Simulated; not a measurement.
# Al12PtN12: geometry relaxation (part 4 of 4)

Al12PtN12 (slab, 25 atoms in the cell); DFT PBE+D3(BJ), scalar-relativistic, plane waves, PAW; cutoff 420 eV, 5×6×1 k-mesh, Gaussian smearing of 0.05 eV, collinear spins. The structure derives from an entry of the Crystallography Open Database. The run did not end well. The input holds or restrains some coordinates. Forces given for the steps count only the free coordinates. It belongs to a series of runs on one base structure; here: Pt put near a bridge Al-N site.

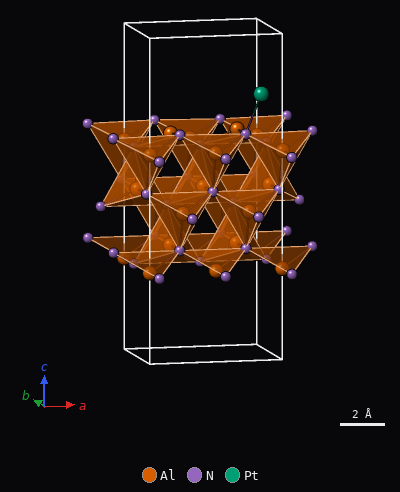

The geometry at step 2 of the log (polyhedral view of the cell of the calculation, with the vacuum cut short, seen slightly off an axis; polyhedra are completed across the faces of the cell).

The program's output, continued:
```
SCF iter   1: F=—  HF=-23607.836745 eV  |F-HF|=—  |Δ(HF+E_count)|=         —  Δρ=7.13e-3 (↑7.13e-3 ↓6.00e-3)  dr2=2.55e-1  dr2_m=1.92e-1  M=0.000 μB ∫|m|=0.132 μB  β_m=0.30  ethr=2.26e-3  p=-0.061 e·Å  D=-1.40e-2 V/Å  ΔV_dip=0.36 eV  dr2_dipole=2.19e-3  V_vac-E_F(+/−)=4.28/3.93 eV  ⟨swp⟩=4.1  Hψ=6332  notcnv=0  defer=609
efield: sawtooth ramp at fractional position 0.9767 (handed on by an earlier solve), width 0.0400; the density the first Hamiltonian is built on has a dipole p = -0.061 e·Å; the dipole correction subtracts the counter field D = -1.40e-2 V/Å, which shifts the + side's vacuum level by +0.36 eV against the − side's; the planar-averaged density in the ramp window peaks in size at 5.5e-7 e/Å³
preconditioner: auto → Resta (q_TF=auto, 1.979 Å⁻¹)  ε∞=2.6  [insulator: Δε(μ)=0.975 eV  Ē_g=10.896 eV  σ=0.050 eV  W_gap=1.00  n_scr=102 (ndim 8)  ℏωp=13.7 eV  f_vac=0.576  D(μ)=0.00/eV (n_scr^D=0)  ε∞_Penn≈2.6  vacuum switching on, ρ_ref=8.6e-3 e/Å³]
spin=Collinear: Resta preconditioning applied to the charge; magnetization (m = ρ↑ − ρ↓) channel mixes plain (no charge-response kernel on spin).
SCF iter   2: F=—  HF=-23607.859739 eV  |F-HF|=—  |Δ(HF+E_count)|=   2.30e-2  Δρ=5.01e-3 (↑5.01e-3 ↓4.33e-3)  dr2=1.02e-1  dr2_m=1.01e-1  M=0.000 μB ∫|m|=0.111 μB  β_m=0.30  ethr=2.23e-4  p=-0.039 e·Å  D=-9.10e-3 V/Å  ΔV_dip=0.23 eV  dr2_dipole=1.17e-4  V_vac-E_F(+/−)=4.17/3.94 eV  ⟨swp⟩=2.0  Hψ=3424  notcnv=0  defer=674  κ⁻¹=1.0e0(r=1)
density mixer auto → broyden: gapped, with many states about μ (density of states about μ 0.26 of a free-electron gas's, 102 screened modes)
SCF iter   3: F=—  HF=-23607.900845 eV  |F-HF|=—  |Δ(HF+E_count)|=   4.11e-2  Δρ=1.43e-3 (↑1.43e-3 ↓1.38e-3)  dr2=1.18e-2  dr2_m=9.61e-3  M=0.000 μB ∫|m|=0.064 μB  β_m=0.30  ethr=8.92e-5  p=-0.025 e·Å  D=-5.88e-3 V/Å  ΔV_dip=0.15 eV  dr2_dipole=3.60e-4  V_vac-E_F(+/−)=4.09/3.94 eV  ⟨swp⟩=2.0  Hψ=4586  notcnv=0  defer=674  κ⁻¹=2.6e-2(r=2)
SCF iter   4: F=—  HF=-23607.908216 eV  |F-HF|=—  |Δ(HF+E_count)|=         —  Δρ=3.53e-4 (↑3.53e-4 ↓3.29e-4)  dr2=1.10e-3  dr2_m=5.07e-4  M=0.000 μB ∫|m|=0.038 μB  β_m=0.30  ethr=1.03e-5  p=-0.040 e·Å  D=-9.33e-3 V/Å  ΔV_dip=0.24 eV  dr2_dipole=4.49e-5  V_vac-E_F(+/−)=4.16/3.92 eV  ⟨swp⟩=2.0  Hψ=4535  notcnv=0  defer=674
Mixer restart at iter 4: flushing history
SCF iter   5: F=—  HF=-23607.908594 eV  |F-HF|=—  |Δ(HF+E_count)|=   3.78e-4  Δρ=2.60e-4 (↑2.60e-4 ↓2.38e-4)  dr2=4.36e-4  dr2_m=2.95e-4  M=0.000 μB ∫|m|=0.032 μB  β_m=0.30  ethr=9.64e-7  p=-0.038 e·Å  D=-8.76e-3 V/Å  ΔV_dip=0.22 eV  dr2_dipole=9.73e-7  V_vac-E_F(+/−)=4.15/3.93 eV  ⟨swp⟩=2.0  Hψ=3392  notcnv=0  defer=674  κ⁻¹=1.0e0(r=1)
SCF iter   6: F=—  HF=-23607.909105 eV  |F-HF|=—  |Δ(HF+E_count)|=   5.11e-4  Δρ=1.56e-4 (↑1.56e-4 ↓1.40e-4)  dr2=1.39e-4  dr2_m=1.14e-4  M=0.000 μB ∫|m|=0.023 μB  β_m=0.30  ethr=3.83e-7  p=-0.037 e·Å  D=-8.66e-3 V/Å  ΔV_dip=0.22 eV  dr2_dipole=2.73e-7  V_vac-E_F(+/−)=4.15/3.93 eV  ⟨swp⟩=2.0  Hψ=3502  notcnv=0  defer=674  κ⁻¹=1.4e-1(r=2)
SCF iter   7: F=—  HF=-23607.909467 eV  |F-HF|=—  |Δ(HF+E_count)|=   3.62e-4  Δρ=5.34e-5 (↑4.83e-5 ↓5.34e-5)  dr2=1.35e-5  dr2_m=1.49e-5  M=0.000 μB ∫|m|=0.011 μB  β_m=0.30  ethr=1.22e-7  p=-0.038 e·Å  D=-8.74e-3 V/Å  ΔV_dip=0.22 eV  dr2_dipole=1.37e-7  V_vac-E_F(+/−)=4.15/3.93 eV  ⟨swp⟩=2.9  Hψ=4572  notcnv=0  defer=674  κ⁻¹=6.4e-3(r=3)
iter 8 did not close the SCF: its close was put off for a magnetic moment that had not settled (scf_convergence_deferred on its scf_iter line)
SCF iter   8: F=-23607.909515 eV  HF=-23607.909509 eV  |F-HF|=6.06e-6  |Δ(HF+E_count)|=   4.23e-5  Δρ=3.03e-5 (↑2.75e-5 ↓3.03e-5)  dr2=3.71e-6  dr2_m=4.70e-6  M=0.000 μB ∫|m|=0.006 μB  β_m=0.30  ethr=1.18e-8  p=-0.038 e·Å  D=-8.80e-3 V/Å  ΔV_dip=0.22 eV  dr2_dipole=3.46e-10  V_vac-E_F(+/−)=4.15/3.93 eV  ⟨swp⟩=25.0  Hψ=29955  notcnv=0  κ⁻¹=8.8e-4(r=4)
iter 9 did not close the SCF: its close was put off for a magnetic moment that had not settled (scf_convergence_deferred on its scf_iter line)
SCF iter   9: F=-23607.909521 eV  HF=-23607.909519 eV  |F-HF|=1.93e-6  |Δ(HF+E_count)|=   1.07e-5  Δρ=1.38e-5 (↑1.34e-5 ↓1.38e-5)  dr2=3.14e-7  dr2_m=1.23e-6  M=0.000 μB ∫|m|=0.003 μB  β_m=0.30  ethr=3.26e-9  p=-0.038 e·Å  D=-8.77e-3 V/Å  ΔV_dip=0.22 eV  dr2_dipole=6.93e-9  V_vac-E_F(+/−)=4.15/3.93 eV  ⟨swp⟩=14.8  Hψ=23267  notcnv=0  κ⁻¹=3.1e-4(r=5)
iter 10 did not close the SCF: its close was put off for a magnetic moment that had not settled (scf_convergence_deferred on its scf_iter line)
SCF iter  10: F=-23607.909523 eV  HF=-23607.909523 eV  |F-HF|=1.40e-7  |Δ(HF+E_count)|=   3.22e-6  Δρ=6.94e-6 (↑6.36e-6 ↓6.94e-6)  dr2=3.50e-7  dr2_m=2.24e-7  M=0.000 μB ∫|m|=0.001 μB  β_m=0.30  ethr=2.75e-10  p=-0.038 e·Å  D=-8.75e-3 V/Å  ΔV_dip=0.22 eV  dr2_dipole=2.58e-9  V_vac-E_F(+/−)=4.15/3.93 eV  ⟨swp⟩=11.9  Hψ=21797  notcnv=0  κ⁻¹=2.0e-4(r=6)
SCF iter  11: F=-23607.909523 eV  HF=-23607.909523 eV  |F-HF|=1.04e-7  |Δ(HF+E_count)|=   5.61e-7  Δρ=3.97e-6 (↑3.33e-6 ↓3.97e-6)  dr2=2.32e-7  dr2_m=4.66e-8  M=0.000 μB ∫|m|=0.001 μB  ethr=2.75e-10  p=-0.038 e·Å  D=-8.75e-3 V/Å  ΔV_dip=0.22 eV  dr2_dipole=2.44e-9  V_vac-E_F(+/−)=4.15/3.93 eV  ⟨swp⟩=9.5  Hψ=19755  notcnv=0
the starting moments were not kept: the SCF closed with an absolute magnetisation of 5.8e-4 μB, where they sum to 2 μB in size (1 site). That is at most 0.1 of that sum. Measured as dr2_m measures the in/out step, that magnetisation stands 5.0e-8 eV from none, at or under the dr2_threshold of 6.7e-5 eV: it is no larger than a step whose dr2_m would equal this threshold.
SCF 4 converged in 11 iterations: F = -23607.909523 eV  dr2 = 2.32e-7
relax step   4: F+E_penalty+E_count = -23607.90952315 eV  Δ(F+E_penalty+E_count) = -1.428e-1 eV  max|allowed force component| = 5.643e-1 eV/Å  Δτ_max = 0.1959 Å  (11 SCF iters, dr2 threshold 6.68e-5 eV, accepted)
SCF iter   1: F=—  HF=-23607.946276 eV  |F-HF|=—  |Δ(HF+E_count)|=         —  Δρ=7.06e-3 (↑7.06e-3 ↓6.07e-3)  dr2=2.13e-1  dr2_m=1.93e-1  M=0.000 μB ∫|m|=0.127 μB  β_m=0.30  ethr=2.17e-3  p=-0.038 e·Å  D=-8.75e-3 V/Å  ΔV_dip=0.22 eV  dr2_dipole=7.08e-4  V_vac-E_F(+/−)=4.22/4.00 eV  ⟨swp⟩=3.9  Hψ=6335  notcnv=0  defer=632
efield: sawtooth ramp at fractional position 0.9767 (handed on by an earlier solve), width 0.0400; the density the first Hamiltonian is built on has a dipole p = -0.038 e·Å; the dipole correction subtracts the counter field D = -8.75e-3 V/Å, which shifts the + side's vacuum level by +0.22 eV against the − side's; the planar-averaged density in the ramp window peaks in size at 5.7e-7 e/Å³
preconditioner: auto → Resta (q_TF=auto, 1.979 Å⁻¹)  ε∞=2.6  [insulator: Δε(μ)=1.101 eV  Ē_g=10.892 eV  σ=0.050 eV  W_gap=1.00  n_scr=102 (ndim 8)  ℏωp=13.7 eV  f_vac=0.576  D(μ)=0.00/eV (n_scr^D=0)  ε∞_Penn≈2.6  vacuum switching on, ρ_ref=8.6e-3 e/Å³]
spin=Collinear: Resta preconditioning applied to the charge; magnetization (m = ρ↑ − ρ↓) channel mixes plain (no charge-response kernel on spin).
SCF iter   2: F=—  HF=-23607.976775 eV  |F-HF|=—  |Δ(HF+E_count)|=   3.05e-2  Δρ=4.99e-3 (↑4.99e-3 ↓4.40e-3)  dr2=9.39e-2  dr2_m=1.01e-1  M=0.000 μB ∫|m|=0.106 μB  β_m=0.30  ethr=1.87e-4  p=-0.024 e·Å  D=-5.63e-3 V/Å  ΔV_dip=0.14 eV  dr2_dipole=4.38e-5  V_vac-E_F(+/−)=4.15/4.00 eV  ⟨swp⟩=2.0  Hψ=3465  notcnv=0  defer=675  κ⁻¹=1.0e0(r=1)
density mixer auto → broyden: gapped, where msr1 would fit the directions that read negative (density of states about μ 0.24 of a free-electron gas's, 102 screened modes)
SCF iter   3: F=—  HF=-23608.020754 eV  |F-HF|=—  |Δ(HF+E_count)|=   4.40e-2  Δρ=1.04e-3 (↑1.03e-3 ↓1.04e-3)  dr2=8.23e-3  dr2_m=5.12e-3  M=0.000 μB ∫|m|=0.053 μB  β_m=0.30  ethr=8.24e-5  p=-0.013 e·Å  D=-3.02e-3 V/Å  ΔV_dip=0.08 eV  dr2_dipole=1.88e-4  V_vac-E_F(+/−)=4.07/4.00 eV  ⟨swp⟩=2.0  Hψ=4601  notcnv=0  defer=675  κ⁻¹=1.6e-2(r=2)
SCF iter   4: F=—  HF=-23608.025208 eV  |F-HF|=—  |Δ(HF+E_count)|=   4.45e-3  Δρ=3.23e-4 (↑3.23e-4 ↓3.03e-4)  dr2=7.32e-4  dr2_m=4.59e-4  M=0.000 μB ∫|m|=0.034 μB  β_m=0.30  ethr=7.22e-6  p=-0.023 e·Å  D=-5.37e-3 V/Å  ΔV_dip=0.14 eV  dr2_dipole=1.88e-5  V_vac-E_F(+/−)=4.12/3.99 eV  ⟨swp⟩=2.0  Hψ=4477  notcnv=0  defer=675  κ⁻¹=3.5e-3(r=3)
SCF iter   5: F=—  HF=-23608.025985 eV  |F-HF|=—  |Δ(HF+E_count)|=   7.77e-4  Δρ=2.02e-4 (↑2.02e-4 ↓1.53e-4)  dr2=2.63e-4  dr2_m=1.12e-4  M=0.000 μB ∫|m|=0.025 μB  β_m=0.30  ethr=6.42e-7  p=-0.021 e·Å  D=-4.91e-3 V/Å  ΔV_dip=0.12 eV  dr2_dipole=2.71e-7  V_vac-E_F(+/−)=4.12/3.99 eV  ⟨swp⟩=2.5  Hψ=4555  notcnv=0  defer=675  κ⁻¹=1.0e-3(r=4)
SCF iter   6: F=—  HF=-23608.026384 eV  |F-HF|=—  |Δ(HF+E_count)|=   3.99e-4  Δρ=1.12e-4 (↑1.12e-4 ↓9.21e-5)  dr2=6.15e-5  dr2_m=4.65e-5  M=0.000 μB ∫|m|=0.017 μB  β_m=0.30  ethr=2.31e-7  p=-0.022 e·Å  D=-5.05e-3 V/Å  ΔV_dip=0.13 eV  dr2_dipole=1.41e-8  V_vac-E_F(+/−)=4.12/3.99 eV  ⟨swp⟩=2.0  Hψ=4464  notcnv=0  defer=675  κ⁻¹=1.4e-4(r=5)
SCF iter   7: F=—  HF=-23608.026576 eV  |F-HF|=—  |Δ(HF+E_count)|=   1.92e-4  Δρ=4.10e-5 (↑4.04e-5 ↓4.10e-5)  dr2=9.08e-6  dr2_m=9.28e-6  M=0.000 μB ∫|m|=0.008 μB  β_m=0.30  ethr=5.40e-8  p=-0.022 e·Å  D=-4.99e-3 V/Å  ΔV_dip=0.13 eV  dr2_dipole=2.81e-7  V_vac-E_F(+/−)=4.12/4.00 eV  ⟨swp⟩=3.0  Hψ=4718  notcnv=0  defer=675  κ⁻¹=1.5e-5(r=6)
iter 8 did not close the SCF: its close was put off for a magnetic moment that had not settled (scf_convergence_deferred on its scf_iter line)
SCF iter   8: F=-23608.026606 eV  HF=-23608.026603 eV  |F-HF|=3.44e-6  |Δ(HF+E_count)|=   2.70e-5  Δρ=2.23e-5 (↑2.17e-5 ↓2.23e-5)  dr2=2.78e-6  dr2_m=2.42e-6  M=0.000 μB ∫|m|=0.005 μB  β_m=0.30  ethr=7.97e-9  p=-0.022 e·Å  D=-5.05e-3 V/Å  ΔV_dip=0.13 eV  dr2_dipole=4.10e-11  V_vac-E_F(+/−)=4.12/4.00 eV  ⟨swp⟩=24.3  Hψ=29701  notcnv=0  κ⁻¹=2.5e-6(r=7)
iter 9 did not close the SCF: its close was put off for a magnetic moment that had not settled (scf_convergence_deferred on its scf_iter line)
SCF iter   9: F=-23608.026610 eV  HF=-23608.026610 eV  |F-HF|=5.84e-7  |Δ(HF+E_count)|=   7.36e-6  Δρ=1.12e-5 (↑8.06e-6 ↓1.12e-5)  dr2=1.48e-6  dr2_m=3.71e-7  M=0.000 μB ∫|m|=0.002 μB  β_m=0.30  ethr=2.44e-9  p=-0.022 e·Å  D=-5.03e-3 V/Å  ΔV_dip=0.13 eV  dr2_dipole=9.21e-8  V_vac-E_F(+/−)=4.12/3.99 eV  ⟨swp⟩=14.4  Hψ=23383  notcnv=0  κ⁻¹=5.5e-7(r=8)
iter 10 did not close the SCF: its close was put off for a magnetic moment that had not settled (scf_convergence_deferred on its scf_iter line)
SCF iter  10: F=-23608.026611 eV  HF=-23608.026611 eV  |F-HF|=2.17e-8  |Δ(HF+E_count)|=   6.55e-7  Δρ=6.41e-6 (↑4.70e-6 ↓6.41e-6)  dr2=2.99e-7  dr2_m=1.43e-7  M=0.000 μB ∫|m|=0.001 μB  β_m=0.30  ethr=1.30e-9  p=-0.022 e·Å  D=-5.00e-3 V/Å  ΔV_dip=0.13 eV  dr2_dipole=1.20e-9  V_vac-E_F(+/−)=4.12/4.00 eV  ⟨swp⟩=13.0  Hψ=20851  notcnv=0  κ⁻¹=2.9e-7(r=8)
```

Trajectory as extended XYZ (Å, eV, eV/Å), 4 frames, from step=1 to step=4:
```
25
Lattice="6.2188 0.0000 0.0000 0.0000 4.9788 0.0000 0.0000 0.0000 25.2833" Properties=species:S:1:pos:R:3:forces:R:3 step=1 energy=-23607.01541
Al    3.1094    4.9710    8.5000    0.0146  -1.8076   1.7971
Al    0.0000    4.9710    8.5000   -0.0135  -1.8059   1.7998
N     3.1094    3.0697    8.5000   -0.0043   0.7876   0.3808
N     0.0000    3.0697    8.5000    0.0051   0.7846   0.3862
Al    4.6641    2.4816    9.3976   -0.0005   1.0184  -1.7721
Al    1.5547    2.4816    9.3976    0.0002   1.0339  -1.7710
N     4.6641    0.5803    9.3976   -0.0103   0.3189  -1.2141
N     1.5547    0.5803    9.3976    0.0153   0.3200  -1.1660
Al    4.6641    4.9710   11.1928    0.0671  -0.3940   0.1749
Al    1.5547    4.9710   11.1928   -0.0653  -0.4001   0.2969
N     4.6641    3.0697   11.1928   -0.0352  -0.0143   0.4744
N     1.5547    3.0697   11.1928    0.0429  -0.0068   0.4395
Al    0.0000    2.4722   12.0425    0.0716   0.1469   0.0807
Al    3.1094    2.4722   12.0425   -0.0730   0.1564  -0.0304
N     0.0000    0.5785   12.0648   -0.1938   0.0353   0.1670
N     3.1094    0.5785   12.0648    0.3092   0.0595   0.3660
Al    0.0000    5.0006   13.9530    0.9451  -0.6634  -0.1387
Al    3.1094    5.0006   13.9530   -0.8569  -0.5413  -0.0431
N     0.0000    3.1001   13.8876   -0.0739  -0.1801  -0.6183
N     3.1094    3.1001   13.8876    0.1823  -0.1471  -0.1597
Al    1.5547    2.3536   14.5227   -0.3239   0.1373   0.5238
Al    4.6641    2.3536   14.5227    0.4645   1.4962   1.3894
N     1.5547    0.5970   14.7369    0.4607   0.0055  -0.5028
N     4.6641    0.5970   14.7369    0.0381  -0.6786   0.4274
Pt    5.5015    5.3232   16.6169   -0.9660   0.3388  -1.2876
25
Lattice="6.2188 0.0000 0.0000 0.0000 4.9788 0.0000 0.0000 0.0000 25.2833" Properties=species:S:1:pos:R:3:forces:R:3 step=2 energy=-23607.52627
Al    3.1094    4.9710    8.5000    0.0140  -1.8132   1.8515
Al    0.0000    4.9710    8.5000   -0.0131  -1.8111   1.8642
N     3.1094    3.0697    8.5000   -0.0075   0.8011   0.3460
N     0.0000    3.0697    8.5000    0.0088   0.7955   0.3555
Al    4.6641    2.4816    9.3976   -0.0164   1.0274  -1.6983
Al    1.5547    2.4816    9.3976    0.0180   1.0284  -1.7247
N     4.6641    0.5803    9.3976   -0.0038   0.3221  -1.2979
N     1.5547    0.5803    9.3976    0.0101   0.3216  -1.2490
Al    4.6641    4.9710   11.1928    0.0657  -0.3753   0.2494
Al    1.5547    4.9710   11.1928   -0.0317  -0.3220   0.3134
N     4.6641    3.0697   11.1928   -0.0542   0.0160   0.4409
N     1.5547    3.0697   11.1928    0.0850   0.0209   0.4868
Al    0.0000    2.4725   12.0426   -0.0577  -0.0027   0.2437
Al    3.1103    2.4797   12.0541    0.0728  -0.0353   0.1588
N    -0.0017    0.5790   12.0637   -0.0380  -0.0408   0.0324
N     3.1134    0.5843   12.0650    0.1097  -0.1038   0.1636
Al    0.0234    4.9813   13.9387    0.5114  -0.2088  -0.2245
Al    3.0876    4.9771   13.9306   -0.4550  -0.1682  -0.0687
N     0.0006    3.0862   13.8845    0.0535   0.0353  -0.2523
N     3.1224    3.0808   13.9135   -0.0266   0.0975  -0.1041
Al    1.5513    2.3633   14.5644   -0.1008  -0.0566   0.0854
Al    4.6808    2.4100   14.6507    0.2659   0.6575   0.7943
N     1.5641    0.5998   14.7207    0.1911  -0.0482  -0.2509
N     4.6539    0.6097   14.6632    0.0691  -0.4832  -0.1307
Pt    5.3302    5.3648   16.5230   -0.6702   0.3462  -0.3842
25
Lattice="6.2188 0.0000 0.0000 0.0000 4.9788 0.0000 0.0000 0.0000 25.2833" Properties=species:S:1:pos:R:3:forces:R:3 step=3 energy=-23607.76677
Al    3.1094    4.9710    8.5000    0.0080  -1.8152   1.8610
Al    0.0000    4.9710    8.5000   -0.0072  -1.8122   1.8757
N     3.1094    3.0697    8.5000   -0.0049   0.8048   0.3382
N     0.0000    3.0697    8.5000    0.0072   0.8005   0.3471
Al    4.6641    2.4816    9.3976   -0.0159   1.0305  -1.6708
Al    1.5547    2.4816    9.3976    0.0203   1.0224  -1.6855
N     4.6641    0.5803    9.3976   -0.0065   0.3208  -1.2969
N     1.5547    0.5803    9.3976    0.0162   0.3200  -1.2682
Al    4.6641    4.9710   11.1928    0.0649  -0.4431   0.1799
Al    1.5547    4.9710   11.1928    0.0368  -0.3650   0.1517
N     4.6641    3.0697   11.1928   -0.0410  -0.0426   0.5343
N     1.5547    3.0697   11.1928    0.1176  -0.0732   0.7080
Al   -0.0041    2.4702   12.0566   -0.0485   0.0027  -0.0082
Al    3.1171    2.4733   12.0706    0.0694  -0.0017   0.0234
N     0.0002    0.5769   12.0546    0.0214  -0.0078   0.0639
N     3.1159    0.5748   12.0650   -0.0146   0.0053   0.0254
Al    0.0554    4.9723   13.9100    0.0015   0.0277  -0.1995
Al    3.0725    4.9633   13.9073    0.0208  -0.0483  -0.0826
N     0.0078    3.0859   13.8851    0.0450   0.0345   0.1165
N     3.1367    3.0773   13.9277   -0.0645   0.0383   0.0527
Al    1.5566    2.3590   14.5642    0.0871  -0.0293  -0.0262
Al    4.7009    2.4501   14.7454   -0.0163  -0.0817   0.0994
N     1.5764    0.5965   14.7013   -0.1196   0.0040   0.0606
N     4.6588    0.6129   14.5881    0.2558  -0.1780  -0.1551
Pt    5.1571    5.4571   16.4891   -0.4329   0.4870  -0.0447
25
Lattice="6.2188 0.0000 0.0000 0.0000 4.9788 0.0000 0.0000 0.0000 25.2833" Properties=species:S:1:pos:R:3:forces:R:3 step=4 energy=-23607.90952
Al    3.1094    4.9710    8.5000    0.0032  -1.8153   1.8642
Al    0.0000    4.9710    8.5000   -0.0024  -1.8123   1.8768
N     3.1094    3.0697    8.5000   -0.0013   0.8055   0.3374
N     0.0000    3.0697    8.5000    0.0037   0.8016   0.3459
Al    4.6641    2.4816    9.3976   -0.0145   1.0296  -1.6745
Al    1.5547    2.4816    9.3976    0.0198   1.0219  -1.6682
N     4.6641    0.5803    9.3976   -0.0063   0.3205  -1.2900
N     1.5547    0.5803    9.3976    0.0166   0.3198  -1.2784
Al    4.6641    4.9710   11.1928    0.0533  -0.4445   0.1543
Al    1.5547    4.9710   11.1928    0.0722  -0.3786   0.0759
N     4.6641    3.0697   11.1928   -0.0260  -0.0414   0.5589
N     1.5547    3.0697   11.1928    0.1228  -0.0926   0.7675
Al   -0.0065    2.4710   12.0613    0.0068   0.0151   0.0054
Al    3.1209    2.4726   12.0751    0.0013  -0.0038   0.0135
N     0.0020    0.5778   12.0514    0.0050  -0.0104  -0.0049
N     3.1153    0.5738   12.0643   -0.0281  -0.0005  -0.0468
Al    0.0678    4.9671   13.8903   -0.0440   0.0106  -0.0985
Al    3.0686    4.9542   13.8973    0.0428   0.0388   0.0051
N     0.0120    3.0830   13.8940   -0.0031   0.0449   0.0905
N     3.1371    3.0725   13.9331   -0.0108   0.0367   0.0127
Al    1.5615    2.3525   14.5664    0.0349  -0.0280  -0.0090
Al    4.7019    2.4448   14.7639   -0.0598  -0.1196  -0.1834
N     1.5747    0.5908   14.7015   -0.0630  -0.0690   0.0841
N     4.6702    0.6009   14.5486    0.1824  -0.1929   0.0548
Pt    5.0340    5.6096   16.4879   -0.3054   0.5643   0.0066
```

Outcome:

```tsv
quantity	value
outcome	stopped at the time limit
hardware	4 threads of Arm Neoverse V1, 24 GiB of memory available, shared host
wall time	15 min (CPU time 58 min)
peak memory	2.7 GiB
```

What went wrong:

The run was cut off by its time limit, so the output is incomplete. The program warns: some starting moments were not kept.
